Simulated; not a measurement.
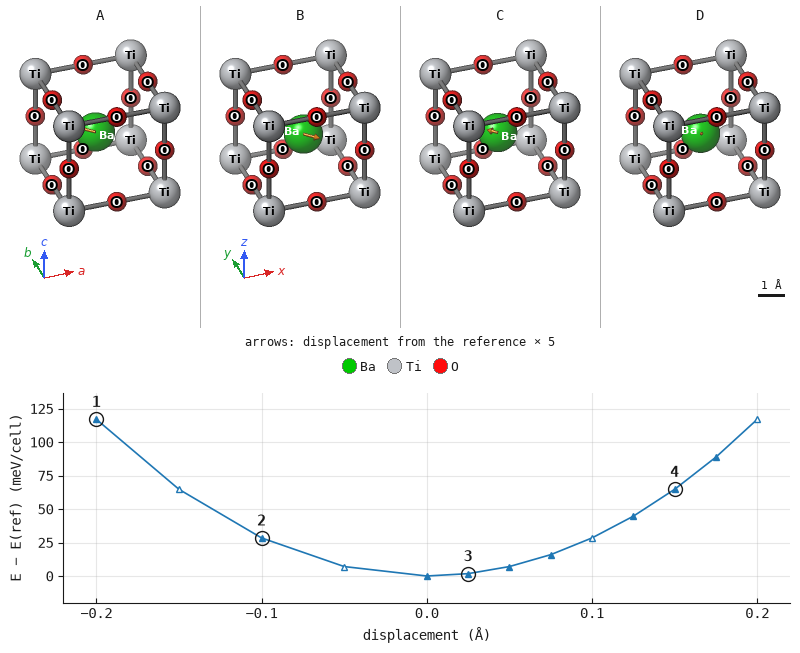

Energy scan for crystalline BaTiO₃ (Pm-3m), in which the whole Ba sublattice is shifted rigidly, along Cartesian [1 -1 0], all else fixed. The frames are shuffled; the numbered points of the plot belong to them. Hollow markers are points alike by symmetry, not computed again. Style: ball-and-stick. Shown: the cell of the calculation, from a free direction. Orange arrows: displacements from the reference.

The calculation used DFT PBE, scalar-relativistic, plane waves, PAW. Settings: plane-wave cutoff 420 eV; k-point mesh 8 × 8 × 8; occupations gaussian; smearing width 0.05 eV; no spin polarisation. Energies (free energies at the smearing named) are counted from the relaxed crystal.

Question: Which frame belongs to which numbered point?

Answer: Point 1 is frame A (the displacement −0.20 Å, 117.0 meV/cell); 2 is frame C (the displacement −0.10 Å, 28.4 meV/cell); 3 is frame D (the displacement 0.025 Å, 1.8 meV/cell); 4 is frame B (the displacement 0.15 Å, 64.7 meV/cell). Of the computed points the lowest is at the displacement 0.00 Å, 0.0 meV/cell. At the ends of the scan the energy is 117.0 meV/cell (−0.20 Å) and 117.0 meV/cell (0.20 Å). A fit over the points gives a curvature at zero of about 5.6 eV/Å² per cell. The well is symmetric. The distortion takes the space group from Pm-3m to Amm2.

Cost: 8 of the runs behind this (PBE single point; inputs of 5 atoms) needed 4.6 to 24 s of wall time each (median 18 s), on one thread of Arm Neoverse V2. Launch command: `dft run input.yaml --threads 1 --pin off --max-ram 2560MiB --backend cpu --events-out ev --progress --plain --runs-dir out`. The hosts were shared, and the program was a development build.
